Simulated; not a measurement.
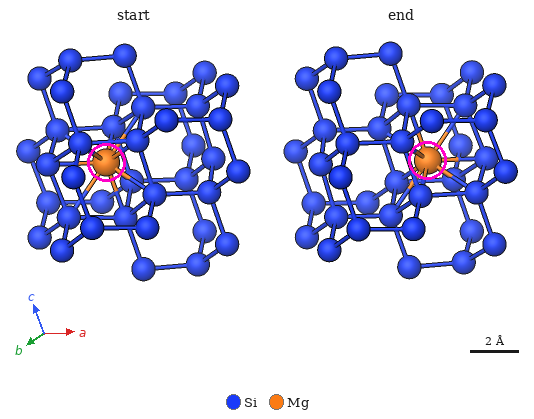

The two relaxed end points of a path for a defect cell of composition MgSi32 (cell charge +2) (33 atoms in the cell). Style: ball-and-stick. Shown: the atoms within 5.4 Å of the middle of the path, from a free direction. The moving atom is ringed, with any periodic copies. Bonds to atoms that aren't drawn are left out.

All numbers below come from DFT PBE, scalar-relativistic, plane waves, PAW.

Run with plane-wave cutoff 420 eV; k-point mesh 2 × 2 × 2; Gaussian smearing 0.02 eV; 5 movable images; climbing image.

**What barrier does the band find between them, and by what path?**

The barrier is about 1.07 eV in both directions, with image 3 at the top; the ends have the same energy. The Mg atom travels furthest, 2.37 Å from end to end, along +a, on a straight line. At the highest image its nearest neighbour (Si) is 2.46 Å away, against 2.51 Å at the start, and the surrounding atoms stand up to 0.11 Å off the mean of their end positions. The band is converged.

Energies of the converged images:

```tsv
image	path (Å)	E (eV)
0	0.00	0.000
1	0.42	0.275
2	0.85	0.815
3	1.27	1.071
4	1.69	0.815
5	2.11	0.274
6	2.54	0.000
```

The geometry at the top of the path:

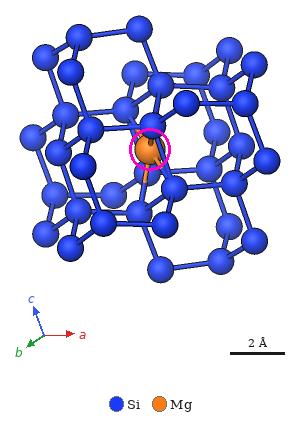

Limits of the set-up: the cell is charged, on a uniform background, and energies carry no finite-size correction.

Timing: a run of the PBE path search behind this (33 atoms in its input) took 4.8 min of wall time on 4 threads of Arm Neoverse V1, with a peak memory of 2.8 GiB. Command: `dft run input.yaml --threads 4 --pin off --max-ram 8192MiB --backend cpu --events-out ev --progress --plain --runs-dir out`. The host was shared, and the program was a development build.
